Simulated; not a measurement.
# Single-point calculation of Rh (part 2 of 2)

Rh (slab, 16 atoms in the cell); DFT PBE, scalar-relativistic, plane waves, PAW, no spin polarisation; cutoff 420 eV, 4×4×1 k-mesh, Gaussian smearing of 0.1 eV. The structure derives from an entry of the Crystallography Open Database. It belongs to a series of runs on one base structure; here: the slab at its places in the relaxed adsorbed structure.

Geometry of the input (Å; fractional positions):
```
5.4163  0.0000  0.0000
0.0000  5.4163  0.0000
0.0000  0.0000  26.1828
Rh 0.2500  0.2500  0.3055
Rh 0.2500  0.7500  0.3055
Rh 0.7500  0.2500  0.3055
Rh 0.7500  0.7500  0.3055
Rh 0.5000  0.5000  0.3787
Rh 0.5000  0.0000  0.3787
Rh 0.0000  0.5000  0.3787
Rh 0.0000  0.0000  0.3787
Rh 0.7530  0.7500  0.4522
Rh 0.7499  0.2500  0.4516
Rh 0.2470  0.7500  0.4522
Rh 0.2501  0.2500  0.4516
Rh 0.0000  -0.0021  0.5248
Rh 0.0000  0.5021  0.5248
Rh 0.5000  -0.0007  0.5215
Rh 0.5000  0.5007  0.5215
```

## Output, continued
```
  k-point 1: bands = ["-76.0790", "-76.0406", "-76.0297", "-76.0022", "-75.9914", "-75.9766", "-75.9691", "-75.9451", "-75.3957", "-75.3726", "-75.3270", "-75.3120", "-75.3035", "-75.2938", "-75.2878", "-75.2696", "-44.1907", "-44.1560", "-44.1512", "-44.1450", "-44.1277", "-44.1180", "-44.1048", "-43.9760", "-43.9375", "-43.8963", "-43.8940", "-43.8907", "-43.8669", "-43.8505", "-43.8264", "-43.8174", "-43.7856", "-43.7729", "-43.7663", "-43.7318", "-43.7146", "-43.7053", "-43.6580", "-43.6537",
      "-43.4409", "-43.4384", "-43.4343", "-43.4071", "-43.3983", "-43.3682", "-43.3564", "-43.3509", "-43.2117", "-43.1417", "-43.1356", "-43.1302", "-43.1229", "-43.1215", "-43.1136", "-43.1058", "-43.0834", "-43.0768", "-43.0707", "-43.0659", "-43.0631", "-43.0555", "-43.0513", "-43.0404", "-3.9831", "-2.8415", "-2.7299", "-2.6875", "-2.6242", "-2.6077", "-2.4793", "-2.4526", "-2.4096", "-2.3693", "-2.3624", "-2.3014", "-1.9126", "-1.6791", "-1.5588", "-1.5164",
      "-1.4930", "-1.4363", "-1.3929", "-1.3807", "-1.1076", "-1.0697", "-0.8187", "-0.8090", "-0.8045", "-0.6823", "-0.3531", "-0.2057", "-0.1611", "-0.1107", "-0.0913", "0.0332", "0.0645", "0.0903", "0.1889", "0.2018", "0.2315", "0.2347", "0.4357", "0.4669", "0.4882", "0.5113", "0.5617", "0.6971", "0.7130", "1.0504", "1.1175", "1.2534", "1.2643", "1.3558", "1.4122", "1.6447", "1.7250", "1.9112", "1.9253", "1.9362",
      "2.0024", "2.0071", "2.0529", "2.0584", "2.1549", "2.2569", "2.3115", "2.5438", "2.5694", "2.7098", "2.7109", "2.7208", "2.7382", "2.7692", "2.8290", "2.8563", "2.9045", "2.9214", "3.1391", "3.1846", "3.1862", "3.2134", "3.2323", "3.2341", "3.3526", "3.4103", "3.5798", "3.6783", "3.6910", "4.7402", "4.7469", "5.8286", "5.8469", "5.9378", "5.9647", "6.5326", "7.1530", "7.1561", "7.2099", "8.1506",
      "8.1736", "8.7638", "8.7741", "8.8713"]
  k-point 2: bands = ["-76.0660", "-76.0544", "-76.0226", "-76.0093", "-75.9848", "-75.9825", "-75.9571", "-75.9571", "-75.3848", "-75.3835", "-75.3165", "-75.3140", "-75.3017", "-75.2981", "-75.2830", "-75.2805", "-44.1700", "-44.1567", "-44.1134", "-44.1125", "-44.0921", "-44.0879", "-44.0264", "-44.0241", "-43.9411", "-43.9398", "-43.8742", "-43.8686", "-43.8385", "-43.8383", "-43.8363", "-43.8341", "-43.7995", "-43.7988", "-43.7815", "-43.7749", "-43.7662", "-43.7544", "-43.6569", "-43.6514",
      "-43.4385", "-43.4379", "-43.4036", "-43.3995", "-43.3318", "-43.3228", "-43.2590", "-43.2565", "-43.2532", "-43.2342", "-43.2339", "-43.2288", "-43.1341", "-43.1330", "-43.1145", "-43.1129", "-43.0771", "-43.0722", "-43.0706", "-43.0680", "-43.0640", "-43.0616", "-43.0472", "-43.0445", "-3.1523", "-3.1429", "-2.5400", "-2.5308", "-2.2011", "-2.1793", "-2.1393", "-2.1328", "-2.0331", "-2.0165", "-2.0007", "-1.9900", "-1.9552", "-1.9547", "-1.8028", "-1.7930",
      "-1.5074", "-1.5030", "-1.1684", "-1.1672", "-1.0618", "-1.0548", "-0.7943", "-0.7300", "-0.7233", "-0.7207", "-0.5450", "-0.5084", "-0.1994", "-0.1960", "0.1189", "0.1251", "0.2872", "0.2882", "0.3171", "0.3335", "0.3758", "0.3958", "0.4804", "0.4809", "0.5034", "0.5053", "0.5953", "0.6075", "0.8949", "0.9133", "1.0753", "1.0941", "1.2519", "1.3259", "1.3288", "1.3292", "1.3393", "1.3459", "1.3640", "1.3706",
      "1.3779", "1.3907", "1.6743", "1.7076", "2.0637", "2.0658", "2.0858", "2.0882", "2.1144", "2.1289", "2.1295", "2.1511", "2.4800", "2.4974", "2.7466", "2.7660", "2.8795", "2.8859", "2.8889", "2.8969", "3.3313", "3.3345", "3.3882", "3.3976", "3.3981", "3.4101", "3.4476", "3.4499", "3.6903", "3.7038", "6.1317", "6.1400", "6.5983", "6.6162", "6.6301", "6.6314", "7.6855", "7.6874", "7.7131", "7.7374",
      "8.1424", "8.1542", "9.1458", "9.1460"]
  k-point 8: bands = ["-76.0472", "-76.0419", "-76.0327", "-76.0319", "-75.9716", "-75.9702", "-75.9698", "-75.9687", "-75.3814", "-75.3802", "-75.3052", "-75.3015", "-75.2998", "-75.2998", "-75.2972", "-75.2972", "-44.0692", "-44.0592", "-44.0470", "-44.0461", "-43.9940", "-43.9922", "-43.9894", "-43.9885", "-43.9789", "-43.9773", "-43.9704", "-43.9607", "-43.8651", "-43.8610", "-43.8593", "-43.8528", "-43.8112", "-43.8109", "-43.8085", "-43.8058", "-43.7521", "-43.7468", "-43.7449", "-43.7390",
      "-43.3290", "-43.3205", "-43.3164", "-43.3157", "-43.2568", "-43.2532", "-43.2513", "-43.2470", "-43.2470", "-43.2445", "-43.2444", "-43.2443", "-43.2441", "-43.2422", "-43.2420", "-43.2294", "-43.1295", "-43.1288", "-43.0703", "-43.0674", "-43.0544", "-43.0541", "-43.0518", "-43.0516", "-2.2046", "-2.1954", "-2.1850", "-2.1822", "-1.6798", "-1.6767", "-1.6519", "-1.6499", "-1.4942", "-1.4895", "-1.4600", "-1.4557", "-1.2481", "-1.2436", "-1.2381", "-1.2278",
      "-1.1507", "-1.1347", "-1.1241", "-1.1134", "-0.9825", "-0.9821", "-0.9296", "-0.8482", "-0.8052", "-0.8021", "-0.8019", "-0.7853", "-0.4896", "-0.4720", "-0.4461", "-0.4230", "-0.1858", "-0.1794", "-0.1193", "-0.0806", "0.1258", "0.1283", "0.1287", "0.1514", "0.8616", "0.9112", "0.9626", "0.9800", "0.9947", "0.9974", "1.0005", "1.0008", "1.0030", "1.0185", "1.0478", "1.0727", "1.4620", "1.4865", "1.4887", "1.4927",
      "1.5081", "1.5185", "1.5318", "1.5324", "1.5520", "1.5559", "1.5587", "1.5776", "1.8035", "1.8184", "1.8188", "1.8522", "1.8730", "1.8748", "1.8920", "1.8936", "2.4313", "2.4335", "2.4460", "2.4589", "2.5815", "2.6069", "2.6300", "2.6361", "3.3928", "3.3982", "3.4021", "3.4144", "3.9068", "3.9087", "3.9101", "3.9222", "5.7847", "5.8006", "5.8060", "5.8122", "7.8985", "7.9097", "7.9404", "7.9418",
      "9.5335", "9.5480", "9.5860", "9.5936"]
```

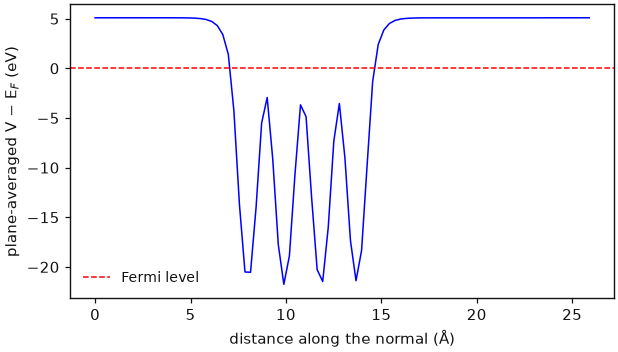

Figure 1. Plane average of the electrostatic potential energy of an electron across the cell, from the Fermi level. The vacuum level lies 5.09 eV above the Fermi level.

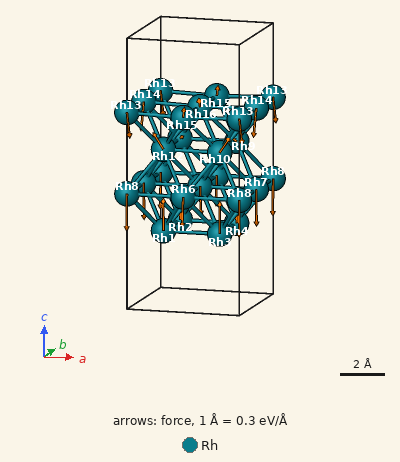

Figure 2. Forces on the atoms as orange arrows (ball-and-stick view of the cell of the calculation, with the vacuum cut short, seen slightly off an axis; atoms are numbered from 1 in the order of the input). The largest act on Rh7, Rh8 (0.53 eV/Å); Rh1, Rh2, Rh3, Rh4 (0.47 eV/Å); Rh5, Rh6 (0.44 eV/Å); Rh13, Rh14 (0.43 eV/Å), among others. The geometry is not a stationary point of this energy.

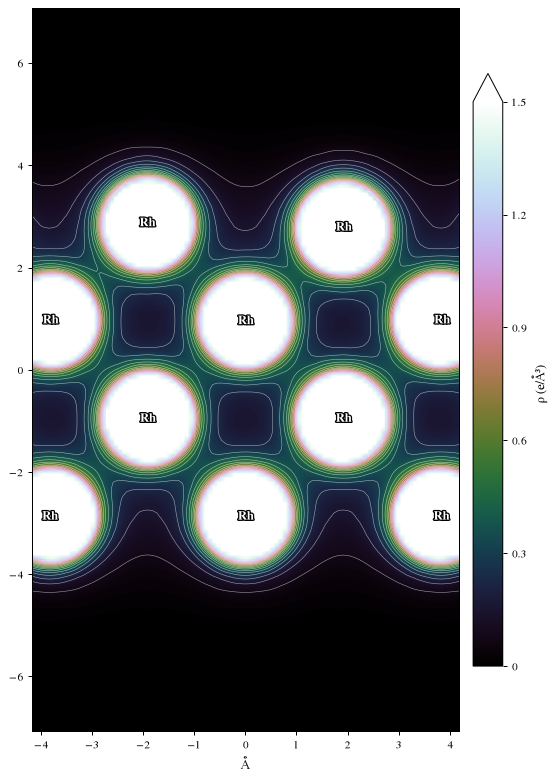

Figure 3. Valence charge density (pseudo) on the (110) plane of the calculation cell, a cut from vacuum to vacuum. Atoms in the plane: Rh. Rh–Rh (2.65 Å): the density is about 0.4 e/Å³ at the midpoint. Rh–Rh (2.71 Å): ρ is about 0.36 e/Å³ halfway. Rh–Rh (2.72 Å): the density is about 0.35 e/Å³ at the midpoint. The density dies away to nearly zero in the vacuum. The plotted fields are those of the smooth pseudo-waves, so they aren't physical inside the PAW spheres.

The PBE single point behind this (16 atoms in its input) took 12 s of wall time on 4 threads of Intel Xeon 6975P-C (Granite Rapids), with a peak memory of 2.6 GiB. Command: `dft run input.yaml --threads 4 --pin off --max-ram 10240MiB --backend cpu --events-out ev --progress --plain --runs-dir out`. The host was shared with other jobs. The program was a development build.
